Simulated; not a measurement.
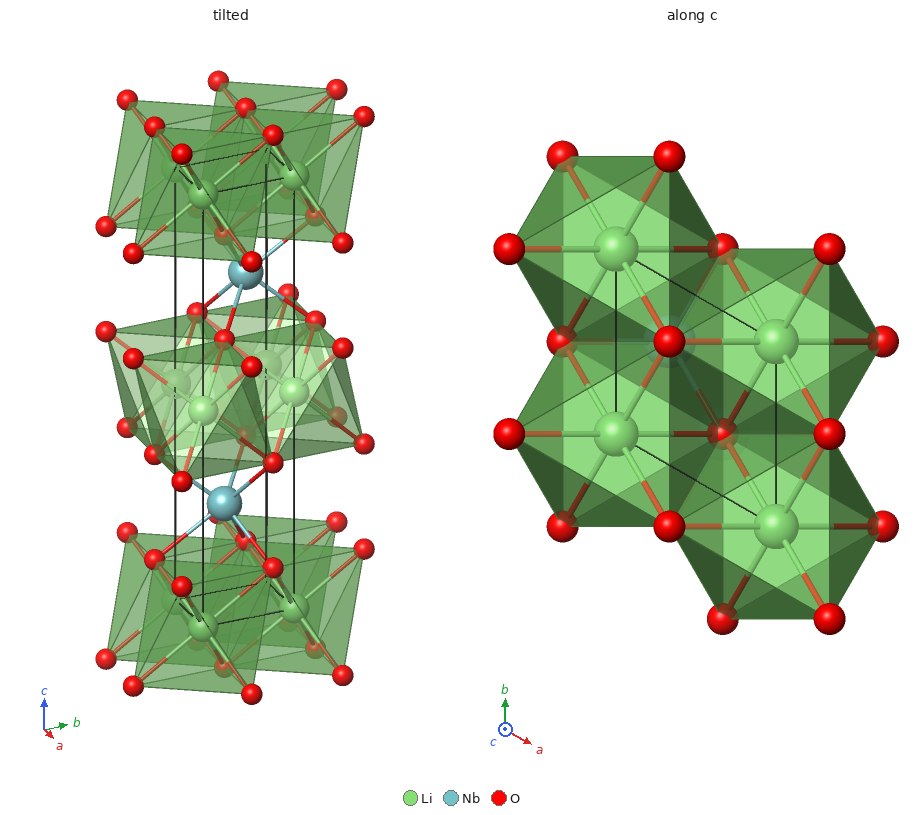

Drawn in the polyhedral manner and seen slightly off an axis and along the c axis. The wireframe shows the conventional unit cell. Some atoms of the next cells are drawn as well. Cell: a = 2.921 Å, b = 2.921 Å, c = 10.459 Å, α = 90.00°, β = 90.00°, γ = 120.00°.

- The material is LiNbO2.
- Space group: P6_3/mmc (No. 194). Lattice: primitive hexagonal.
- Cell content 2 Li, 2 Nb, 4 O; Z = 2.
- The polyhedra are LiO6 octahedra; they share edges.
- Around each Li lie six O in a distorted octahedral arrangement at about 2.2 Å. Nb is coordinated by six Nb and six O (about 2.9 Å to Nb, 2.1 Å to O). O is linked to three Li and three Nb in an octahedral arrangement (about 2.2 Å to Li, 2.1 Å to Nb).
- With all bonds counted the structure is a three-dimensional framework. Leaving out the bonds to Li, what remains is NbO2 layers parallel to (001).

The structure comes from a structure based on an entry of the Crystallography Open Database. Earlier steps of the study may have refined or changed the cell and positions. The program was used for an electronic-structure calculation on it.

At this level of theory the cell isn't at rest (forces up to 1.0 eV/Å), so its distances can differ from those at equilibrium, the more so the softer the solid.

Time and hardware: a run of the PBEsol single point behind this (8 atoms in its input) needed 1.9 s of wall time on 4 threads of AMD EPYC 7B13 (Zen 3), with a peak memory of 0.45 GiB. Command: `dft run input.yaml --threads 4 --pin off --max-ram 9216MiB --backend cpu --events-out ev --progress --plain --runs-dir out`. The host was shared with other jobs. The program was a development build.
